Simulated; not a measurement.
**Geometry relaxation, with input and output: Ti6H2O13 (part 1 of 5)**

- system: Ti6H2O13 (slab, 21 atoms in the cell)
- method: DFT PBE+D3(BJ), scalar-relativistic, plane waves, PAW, no spin polarisation

The structure derives from an entry of the Crystallography Open Database. The input holds or restrains some coordinates.

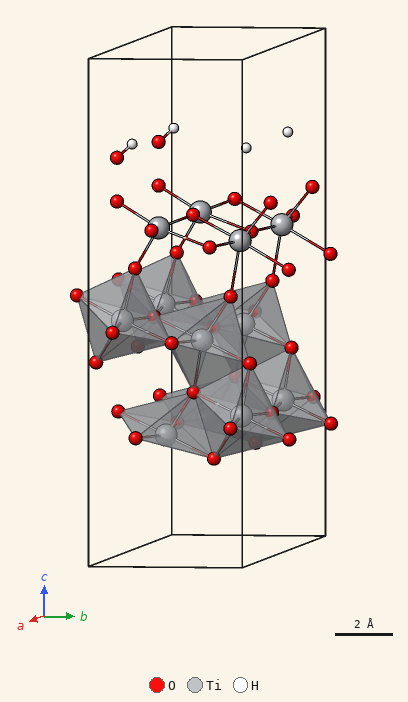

The structure as given in the input (polyhedral view of the 2 × 1 repeat of the cell, with the vacuum cut short, seen slightly off an axis; polyhedra are completed across the faces of the cell).

Results in brief:

- outcome: converged under the restraints of the input
- electrons treated: 152
- free energy: −22433.8121 eV
- vacuum level above the Fermi level, top face: 5.33 eV
- vacuum level above the Fermi level, bottom face: 5.72 eV
- Fermi energy: −0.150 eV
- gap on the k-point mesh: 1.98 eV
- final volume: 560.79 Å³
- vacuum level above the Fermi level (upper face): 5.33 eV
- largest force (length of the vector) at the end, held atoms and coordinates included: 4.161 eV/Å
- hardware: 8 threads of Intel Xeon @ 2.50GHz (Skylake/Cascade Lake), 32 GiB of memory available, shared host
- wall time: 20 min (CPU time 2.5 h)
- peak memory: 3 GiB

Remarks:

The program warns: the exchange-correlation potential is rough where the density is thin.

Input:
```yaml
crystal:
  lattice:
    - [3.7873671043, 0.0, 0.0]
    - [-1.8936835521, 5.1467408137, 0.0]
    - [0.0, 0.0, 28.7695230012]
  atoms:
    - { symbol: O, position: [0.3153075005, 0.630615001, 0.2954515443] }
    - { symbol: Ti, position: [0.1353786622, 0.2707573244, 0.3209252744] }
    - { symbol: O, position: [0.5991521661, 0.1983043321, 0.326054102] }
    - { symbol: O, position: [0.9554498239, 0.9108996478, 0.3463990045] }
    - { symbol: Ti, position: [0.4192233278, 0.8384466555, 0.3515278321] }
    - { symbol: O, position: [0.2392944895, 0.4785889789, 0.3770015622] }
    - { symbol: O, position: [0.4506861627, 0.9013723253, 0.4178617749] }
    - { symbol: Ti, position: [0.2707573243, 0.5415146487, 0.443335505] }
    - { symbol: O, position: [0.7345308282, 0.4690616564, 0.4484643326] }
    - { symbol: O, position: [0.0905998423, 0.1811997675, 0.4682716163] }
    - { symbol: Ti, position: [0.5495655892, 0.0991313251, 0.4726651368] }
    - { symbol: O, position: [0.3784049214, 0.7568116818, 0.5003155205] }
    - { symbol: O, position: [0.5970841981, 0.1941671356, 0.539062115] }
    - { symbol: Ti, position: [0.4141978764, 0.8283993109, 0.5714701681] }
    - { symbol: O, position: [0.877537871, 0.7550788054, 0.572043668] }
    - { symbol: O, position: [0.2368696048, 0.4737421445, 0.5998103525] }
    - { symbol: Ti, position: [0.6856549519, 0.3713120286, 0.5921799743] }
    - { symbol: O, position: [0.5290361511, 0.0580770933, 0.6216178243] }
    - { symbol: O, position: [0.5290361511, 0.0580770933, 0.6765370525] }
    - { symbol: H, position: [0.3247410528, 0.1010422942, 0.6897454745] }
    - { symbol: H, position: [0.5032360582, -0.1082594422, 0.6897454745] }
basis:
  ecutwfc: 420
kpoints:
  mp_grid: { grid: [8, 5, 1] }
hamiltonian:
  xc: pbe
  dispersion: d3bj
scf:
  occupations: { method: gaussian, width: 0.05 }
output:
  forces: true
  eigenvalues: true
  write_density: true
  write_potential: true
  elf: true
  volumetric_format: npy
relax:
  adjacent_minimum: "off"
  f_tol: 0.03
  max_steps: 70
  constraints: [{ sites: [0, 1, 2, 3, 4, 5, 6, 7, 8] }]
efield:
  axis: 3
  dipole_correction: true
```

Launched with:
```bash
dft run input.yaml --threads 8 --pin off --max-ram 22528MiB --backend cpu --events-out ev --progress --plain --runs-dir out
```

Output:
```
Engine: dft, x86_64-unknown-linux-gnu
Pseudopotentials: kind: paw
Pseudopotential: O, paw, valence charge 6, recommended cutoff 420 eV (normal), O.paw
Pseudopotential: Ti, paw, valence charge 12, recommended cutoff 420 eV (normal), Ti.paw
Pseudopotential: H, paw, valence charge 1, recommended cutoff 420 eV (normal), H.paw
Functional definition: PBE
  parameter kappa = 0.804
  parameter beta = 0.06672455060314922
  exchange = pbe_x(kappa = kappa, mu = beta*pi^2/3)
  correlation = pbe_c(beta = beta)
Crystal: 21 atoms, lattice volume = 560.793 Å³
Basis set: ecut = 420 eV, 10963 PW (Γ), exchange–correlation on 54×80×400 points (8 copies of the dense FFT grid, shifted against one another)
Bands: 97, of which v1, the nominal top of the filled ones, is band 76 counted from 1 (75 counted from 0)
Symmetry: 1 space group operations
Space group: P1 (ITA 1), of the structure as read, at distance tolerance 8.2e-5 Å
k-points: 21 of 40 (time reversal used)
Non-local potential: O, projectors of the file, l = 0: 2, l = 1: 2, l = 2: 1
Non-local potential: Ti, projectors of the file, l = 0: 3, l = 1: 2, l = 2: 3, l = 3: 1
Non-local potential: H, projectors of the file, l = 0: 2, l = 1: 1
PAW form: soft (Blöchl's): semilocal exchange-correlation on the pseudo side does not see the compensation charge
PAW one-centre angular grid: O, 110 points (default); XC on 64 Gauss nodes
PAW one-centre angular grid: Ti, 590 points (default); XC on 64 Gauss nodes
PAW one-centre angular grid: H, 110 points (default); XC on 64 Gauss nodes
Initial density: superposition of atomic densities (neutral atoms: chi_scale 0, normalization atom), corrected by the library's trained network
Initial wavefunctions: pseudopotential atomic-orbital guess
Functional: x = pbe(κ = 0.804, μ = 0.2195149727645171), c = pbe(β = 0.06672455060314922)
SCF iter   1: F=—  HF=-22429.094122 eV  |F-HF|=—  |Δ(HF+E_count)|=         —  Δρ=7.63e-3  dr2=6.73e-1  ethr=1.77e-3  p=0.354 e·Å  D=1.14e-1 V/Å  ΔV_dip=-3.29 eV  dr2_dipole=1.84e-1  V_vac-E_F(+/−)=2.74/6.03 eV  ⟨swp⟩=6.4  Hψ=8414  notcnv=0  defer=8
efield: sawtooth ramp at fractional position 0.9426 (placed from the atoms, in the widest stretch of the axis that holds none; the zero of the levels goes with the place), width 0.1000; the density the first Hamiltonian is built on has a dipole p = 0.354 e·Å; the dipole correction subtracts the counter field D = 1.14e-1 V/Å, which shifts the + side's vacuum level by -3.29 eV against the − side's; the planar-averaged density in the ramp window peaks in size at 2.2e-5 e/Å³
preconditioner: auto → Resta (q_TF=auto, 2.195 Å⁻¹)  ε∞=3.5  [insulator: Δε(μ)=1.392 eV  Ē_g=10.058 eV  σ=0.050 eV  W_gap=1.00  n_scr=98 (ndim 8)  ℏωp=16.0 eV  f_vac=0.577  D(μ)=0.00/eV (n_scr^D=0)  ε∞_Penn≈3.5  vacuum switching on, ρ_ref=7.3e-3 e/Å³]
SCF iter   2: F=—  HF=-22429.049672 eV  |F-HF|=—  |Δ(HF+E_count)|=   4.45e-2  Δρ=9.42e-3  dr2=5.55e-1  ethr=4.43e-4  p=0.196 e·Å  D=6.32e-2 V/Å  ΔV_dip=-1.82 eV  dr2_dipole=3.04e-2  V_vac-E_F(+/−)=3.16/4.98 eV  ⟨swp⟩=2.0  Hψ=3493  notcnv=0  defer=330
SCF iter   3: F=—  HF=-22428.990545 eV  |F-HF|=—  |Δ(HF+E_count)|=   5.91e-2  Δρ=2.81e-3  dr2=5.85e-2  ethr=3.65e-4  p=0.244 e·Å  D=7.86e-2 V/Å  ΔV_dip=-2.26 eV  dr2_dipole=6.67e-3  V_vac-E_F(+/−)=2.95/5.21 eV  ⟨swp⟩=2.0  Hψ=3440  notcnv=0  defer=317
SCF iter   4: F=—  HF=-22428.985686 eV  |F-HF|=—  |Δ(HF+E_count)|=   4.86e-3  Δρ=1.24e-3  dr2=6.36e-3  ethr=3.85e-5  p=0.226 e·Å  D=7.29e-2 V/Å  ΔV_dip=-2.10 eV  dr2_dipole=1.08e-4  V_vac-E_F(+/−)=3.01/5.11 eV  ⟨swp⟩=2.4  Hψ=2647  notcnv=0  defer=317
SCF iter   5: F=—  HF=-22428.985934 eV  |F-HF|=—  |Δ(HF+E_count)|=   2.48e-4  Δρ=5.80e-4  dr2=1.87e-3  ethr=4.19e-6  p=0.223 e·Å  D=7.19e-2 V/Å  ΔV_dip=-2.07 eV  dr2_dipole=6.16e-5  V_vac-E_F(+/−)=3.00/5.07 eV  ⟨swp⟩=2.1  Hψ=3140  notcnv=0  defer=307
SCF iter   6: F=—  HF=-22428.986069 eV  |F-HF|=—  |Δ(HF+E_count)|=   1.35e-4  Δρ=2.08e-4  dr2=2.66e-4  ethr=1.23e-6  p=0.226 e·Å  D=7.28e-2 V/Å  ΔV_dip=-2.10 eV  dr2_dipole=3.78e-6  V_vac-E_F(+/−)=2.98/5.08 eV  ⟨swp⟩=2.0  Hψ=2555  notcnv=0  defer=307
SCF iter   7: F=—  HF=-22428.986099 eV  |F-HF|=—  |Δ(HF+E_count)|=   3.01e-5  Δρ=1.29e-4  dr2=9.70e-5  ethr=1.75e-7  p=0.227 e·Å  D=7.31e-2 V/Å  ΔV_dip=-2.10 eV  dr2_dipole=6.18e-8  V_vac-E_F(+/−)=2.97/5.08 eV  ⟨swp⟩=2.0  Hψ=2555  notcnv=0  defer=307
SCF iter   8: F=-22428.986105 eV  HF=-22428.986108 eV  |F-HF|=3.16e-6  |Δ(HF+E_count)|=   8.77e-6  Δρ=5.98e-5  dr2=2.07e-5  ethr=1.48e-8  p=0.227 e·Å  D=7.31e-2 V/Å  ΔV_dip=-2.10 eV  dr2_dipole=1.20e-8  V_vac-E_F(+/−)=2.97/5.08 eV  ⟨swp⟩=17.9  Hψ=19273  notcnv=0
SCF 1 converged in 8 iterations: F = -22428.986105 eV  dr2 = 2.07e-5
  greatest PAW one-centre occupation: 0.999 electrons in one spin orbital (limit 2), on the Ti atom at site 10 (counted from 0), in its partial waves of l = 0
relax step   1: F+E_penalty+E_count = -22428.98610489 eV  Δ(F+E_penalty+E_count) = +0.000e0 eV  max|allowed force component| = 1.010e1 eV/Å  Δτ_max = 0.0000 Å  (8 SCF iters, dr2 threshold 2.25e-5 eV, accepted)
Initial density: handed on by an earlier stage of this run
Initial wavefunctions: those handed on with the density
iter 1 solved again at ethr=7.74e-4 eV; its pass at ethr=3.10e-3 eV (dr2=1.18e0 eV) is discarded
SCF iter   1: F=—  HF=-22431.389533 eV  |F-HF|=—  |Δ(HF+E_count)|=         —  Δρ=1.51e-2  dr2=1.17e0  ethr=7.74e-4  p=0.227 e·Å  D=7.31e-2 V/Å  ΔV_dip=-2.10 eV  dr2_dipole=6.89e-2  V_vac-E_F(+/−)=3.61/5.71 eV  ⟨swp⟩=1.5  Hψ=7604  notcnv=0  defer=182
efield: sawtooth ramp at fractional position 0.9426 (handed on by an earlier solve), width 0.1000; the density the first Hamiltonian is built on has a dipole p = 0.227 e·Å; the dipole correction subtracts the counter field D = 7.31e-2 V/Å, which shifts the + side's vacuum level by -2.10 eV against the − side's; the planar-averaged density in the ramp window peaks in size at 5.1e-6 e/Å³
preconditioner: auto → Resta (q_TF=auto, 2.195 Å⁻¹)  ε∞=3.6  [insulator: Δε(μ)=1.997 eV  Ē_g=9.988 eV  σ=0.050 eV  W_gap=1.00  n_scr=98 (ndim 8)  ℏωp=16.0 eV  f_vac=0.577  D(μ)=0.00/eV (n_scr^D=0)  ε∞_Penn≈3.6  vacuum switching on, ρ_ref=7.2e-3 e/Å³]
SCF iter   2: F=—  HF=-22431.292821 eV  |F-HF|=—  |Δ(HF+E_count)|=   9.67e-2  Δρ=1.22e-2  dr2=7.29e-1  ethr=7.69e-4  p=0.131 e·Å  D=4.23e-2 V/Å  ΔV_dip=-1.22 eV  dr2_dipole=8.95e-3  V_vac-E_F(+/−)=4.01/5.23 eV  ⟨swp⟩=3.0  Hψ=3792  notcnv=0  defer=284
SCF iter   3: F=—  HF=-22431.214599 eV  |F-HF|=—  |Δ(HF+E_count)|=   7.82e-2  Δρ=5.68e-3  dr2=1.65e-1  ethr=4.80e-4  p=0.160 e·Å  D=5.16e-2 V/Å  ΔV_dip=-1.48 eV  dr2_dipole=6.46e-3  V_vac-E_F(+/−)=3.93/5.42 eV  ⟨swp⟩=2.1  Hψ=3310  notcnv=0  defer=312
SCF iter   4: F=—  HF=-22431.197836 eV  |F-HF|=—  |Δ(HF+E_count)|=   1.68e-2  Δρ=1.92e-3  dr2=1.51e-2  ethr=1.09e-4  p=0.144 e·Å  D=4.66e-2 V/Å  ΔV_dip=-1.34 eV  dr2_dipole=9.85e-5  V_vac-E_F(+/−)=3.98/5.32 eV  ⟨swp⟩=2.0  Hψ=2620  notcnv=0  defer=322
SCF iter   5: F=—  HF=-22431.196701 eV  |F-HF|=—  |Δ(HF+E_count)|=   1.14e-3  Δρ=5.77e-4  dr2=1.63e-3  ethr=9.96e-6  p=0.146 e·Å  D=4.70e-2 V/Å  ΔV_dip=-1.35 eV  dr2_dipole=5.20e-5  V_vac-E_F(+/−)=3.93/5.28 eV  ⟨swp⟩=2.0  Hψ=3444  notcnv=0  defer=325
SCF iter   6: F=—  HF=-22431.196881 eV  |F-HF|=—  |Δ(HF+E_count)|=   1.81e-4  Δρ=3.06e-4  dr2=5.92e-4  ethr=1.07e-6  p=0.153 e·Å  D=4.95e-2 V/Å  ΔV_dip=-1.42 eV  dr2_dipole=2.90e-7  V_vac-E_F(+/−)=3.86/5.29 eV  ⟨swp⟩=2.0  Hψ=2690  notcnv=0  defer=325
SCF iter   7: F=-22431.196829 eV  HF=-22431.196858 eV  |F-HF|=2.88e-5  |Δ(HF+E_count)|=   2.34e-5  Δρ=9.88e-5  dr2=7.78e-5  ethr=6.58e-8  p=0.156 e·Å  D=5.04e-2 V/Å  ΔV_dip=-1.45 eV  dr2_dipole=2.71e-6  V_vac-E_F(+/−)=3.83/5.28 eV  ⟨swp⟩=20.0  Hψ=20407  notcnv=0
SCF 2 converged in 7 iterations: F = -22431.196829 eV  dr2 = 7.78e-5
[... from here on the iterations of each SCF are left out, up to the last one ...]
  Residual-converged pass: ⟨swp⟩=1.0  Hψ=2121  notcnv=0  max |occ|·‖R‖ = 7.0e-9 eV (tolerance 1.0e-8 eV)  dr2=7.78e-5  dr2_onsite=4.25e-6  max |Δocc| = 7.8e-71
relax step   2: F+E_penalty+E_count = -22431.19682910 eV  Δ(F+E_penalty+E_count) = -2.211e0 eV  max|allowed force component| = 5.692e0 eV/Å  Δτ_max = 0.1944 Å  (7 SCF iters, dr2 threshold 1.00e-4 eV, accepted)
[... from here on the SCF iterations and repeated set-up lines of each step are left out, up to the last step ...]
SCF 3 converged in 7 iterations: F = -22432.209811 eV  dr2 = 1.42e-5
relax step   3: F+E_penalty+E_count = -22432.20981143 eV  Δ(F+E_penalty+E_count) = -1.013e0 eV  max|allowed force component| = 2.873e0 eV/Å  Δτ_max = 0.1948 Å  (7 SCF iters, dr2 threshold 1.00e-4 eV, accepted)
SCF 4 converged in 6 iterations: F = -22432.557879 eV  dr2 = 3.81e-5
relax step   4: F+E_penalty+E_count = -22432.55787916 eV  Δ(F+E_penalty+E_count) = -3.481e-1 eV  max|allowed force component| = 1.522e0 eV/Å  Δτ_max = 0.1953 Å  (6 SCF iters, dr2 threshold 1.00e-4 eV, accepted)
SCF 5 converged in 6 iterations: F = -22432.785495 eV  dr2 = 5.15e-5
relax step   5: F+E_penalty+E_count = -22432.78549493 eV  Δ(F+E_penalty+E_count) = -2.276e-1 eV  max|allowed force component| = 1.364e0 eV/Å  Δτ_max = 0.1948 Å  (6 SCF iters, dr2 threshold 1.00e-4 eV, accepted)
SCF 6 converged in 7 iterations: F = -22432.934691 eV  dr2 = 1.83e-5
relax step   6: F+E_penalty+E_count = -22432.93469113 eV  Δ(F+E_penalty+E_count) = -1.492e-1 eV  max|allowed force component| = 1.047e0 eV/Å  Δτ_max = 0.2000 Å  (7 SCF iters, dr2 threshold 1.00e-4 eV, accepted)
SCF 7 converged in 7 iterations: F = -22433.032952 eV  dr2 = 1.35e-5
relax step   7: F+E_penalty+E_count = -22433.03295184 eV  Δ(F+E_penalty+E_count) = -9.826e-2 eV  max|allowed force component| = 5.060e-1 eV/Å  Δτ_max = 0.1920 Å  (7 SCF iters, dr2 threshold 1.00e-4 eV, accepted)
SCF 8 converged in 7 iterations: F = -22433.093017 eV  dr2 = 1.42e-5
relax step   8: F+E_penalty+E_count = -22433.09301657 eV  Δ(F+E_penalty+E_count) = -6.006e-2 eV  max|allowed force component| = 3.853e-1 eV/Å  Δτ_max = 0.2000 Å  (7 SCF iters, dr2 threshold 5.98e-5 eV, accepted)
SCF 9 converged in 7 iterations: F = -22433.139595 eV  dr2 = 1.58e-5
relax step   9: F+E_penalty+E_count = -22433.13959466 eV  Δ(F+E_penalty+E_count) = -4.658e-2 eV  max|allowed force component| = 4.732e-1 eV/Å  Δτ_max = 0.1949 Å  (7 SCF iters, dr2 threshold 3.47e-5 eV, accepted)
SCF 10 converged in 7 iterations: F = -22433.173541 eV  dr2 = 1.22e-5
relax step  10: F+E_penalty+E_count = -22433.17354123 eV  Δ(F+E_penalty+E_count) = -3.395e-2 eV  max|allowed force component| = 1.217e0 eV/Å  Δτ_max = 0.1950 Å  (7 SCF iters, dr2 threshold 1.00e-4 eV, accepted)
SCF 11 converged in 7 iterations: F = -22433.232191 eV  dr2 = 2.28e-5
relax step  11: F+E_penalty+E_count = -22433.23219073 eV  Δ(F+E_penalty+E_count) = -5.865e-2 eV  max|allowed force component| = 6.508e-1 eV/Å  Δτ_max = 0.1927 Å  (7 SCF iters, dr2 threshold 1.00e-4 eV, accepted)
SCF 12 converged in 7 iterations: F = -22433.258096 eV  dr2 = 5.36e-6
relax step  12: F+E_penalty+E_count = -22433.25809624 eV  Δ(F+E_penalty+E_count) = -2.591e-2 eV  max|allowed force component| = 3.556e-1 eV/Å  Δτ_max = 0.1932 Å  (7 SCF iters, dr2 threshold 1.00e-4 eV, accepted)
SCF 13 converged in 6 iterations: F = -22433.271192 eV  dr2 = 1.68e-5
relax step  13: F+E_penalty+E_count = -22433.27119194 eV  Δ(F+E_penalty+E_count) = -1.310e-2 eV  max|allowed force component| = 5.456e-1 eV/Å  Δτ_max = 0.1932 Å  (6 SCF iters, dr2 threshold 3.61e-5 eV, accepted)
SCF 14 converged in 7 iterations: F = -22433.300042 eV  dr2 = 4.34e-6
relax step  14: F+E_penalty+E_count = -22433.30004185 eV  Δ(F+E_penalty+E_count) = -2.885e-2 eV  max|allowed force component| = 1.889e-1 eV/Å  Δτ_max = 0.2000 Å  (7 SCF iters, dr2 threshold 8.89e-5 eV, accepted)
SCF 15 converged in 8 iterations: F = -22433.326596 eV  dr2 = 6.32e-7
relax step  15: F+E_penalty+E_count = -22433.32659643 eV  Δ(F+E_penalty+E_count) = -2.655e-2 eV  max|allowed force component| = 1.200e-1 eV/Å  Δτ_max = 0.1955 Å  (8 SCF iters, dr2 threshold 4.28e-6 eV, accepted)
SCF 16 converged in 8 iterations: F = -22433.355823 eV  dr2 = 2.31e-7
relax step  16: F+E_penalty+E_count = -22433.35582319 eV  Δ(F+E_penalty+E_count) = -2.923e-2 eV  max|allowed force component| = 1.316e-1 eV/Å  Δτ_max = 0.1984 Å  (8 SCF iters, dr2 threshold 1.73e-6 eV, accepted)
SCF 17 converged in 7 iterations: F = -22433.393858 eV  dr2 = 6.49e-6
relax step  17: F+E_penalty+E_count = -22433.39385793 eV  Δ(F+E_penalty+E_count) = -3.803e-2 eV  max|allowed force component| = 1.719e-1 eV/Å  Δτ_max = 0.1966 Å  (7 SCF iters, dr2 threshold 7.00e-6 eV, accepted)
SCF 18 converged in 6 iterations: F = -22433.434171 eV  dr2 = 2.28e-5
relax step  18: F+E_penalty+E_count = -22433.43417142 eV  Δ(F+E_penalty+E_count) = -4.031e-2 eV  max|allowed force component| = 2.230e-1 eV/Å  Δτ_max = 0.1947 Å  (6 SCF iters, dr2 threshold 2.96e-5 eV, accepted)
SCF 19 converged in 6 iterations: F = -22433.480269 eV  dr2 = 2.16e-5
relax step  19: F+E_penalty+E_count = -22433.48026862 eV  Δ(F+E_penalty+E_count) = -4.610e-2 eV  max|allowed force component| = 2.487e-1 eV/Å  Δτ_max = 0.1948 Å  (6 SCF iters, dr2 threshold 4.97e-5 eV, accepted)
SCF 20 converged in 6 iterations: F = -22433.528209 eV  dr2 = 1.68e-5
relax step  20: F+E_penalty+E_count = -22433.52820856 eV  Δ(F+E_penalty+E_count) = -4.794e-2 eV  max|allowed force component| = 2.473e-1 eV/Å  Δτ_max = 0.1948 Å  (6 SCF iters, dr2 threshold 6.19e-5 eV, accepted)
SCF 21 converged in 7 iterations: F = -22433.574221 eV  dr2 = 7.52e-6
```
